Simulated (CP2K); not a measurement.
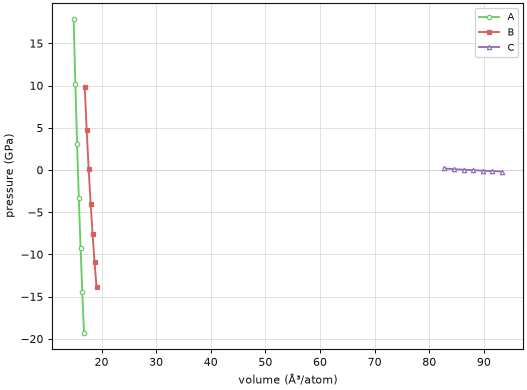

The figure shows the pressure against volume, with one curve for each element, for Rb, Ta and W (all in space group Im-3m (No. 229)). The labels are replaced by letters.

Method: DFT in Gaussian orbitals with a plane-wave density, no spin polarisation; energies at scaled volumes of the given cell, shape and fractions fixed, counted from the fit's minimum, third-order Birch-Murnaghan fit (CP2K 2026.2). Level: PBEsol.

- occupations: Fermi–Dirac
- potentials: GTH PBE with UZH TZVP basis
- density cutoff: 6123 eV

### Which letter stands for which compound?

A: W; B: Ta; C: Rb.

Run times: 3 timed runs behind this (PBEsol equation of state) took 48 s to 11 min of wall time each, on 2 threads of various Arm Neoverse and Intel Xeon processors. The hosts were shared with other jobs.
